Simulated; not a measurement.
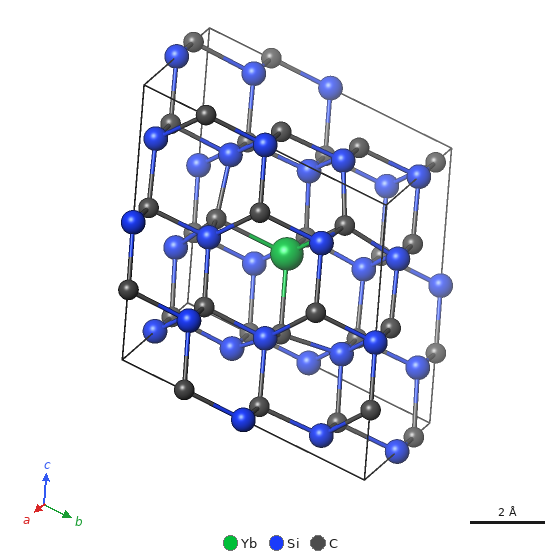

Structure drawing (ball-and-stick), viewed slightly off an axis. Atoms at the boundary of the supercell (the box) are drawn once for each face, edge or corner they touch. The host is SiC, in a cell of 32 sites, and the cell carries a charge of -2.

Describe the defect.

Ytterbium on a silicon site (a substitutional impurity). It is bonded to four C in a tetrahedral arrangement at about 2.2 Å.

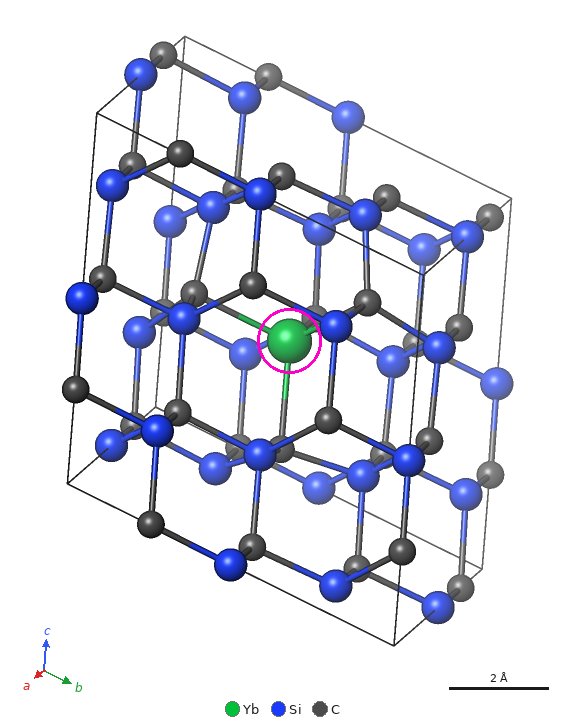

The same cell with a ring at the defect's site.

The atoms were relaxed in the host's cell with DFT PBE+U, scalar-relativistic, plane waves, PAW.

Run time: the PBE+U relaxation behind this (32 atoms in its input) took 5.9 s of wall time on 8 threads of Arm Neoverse V2, with a peak memory of 1.3 GiB. The machine was shared, and the program was a development build.
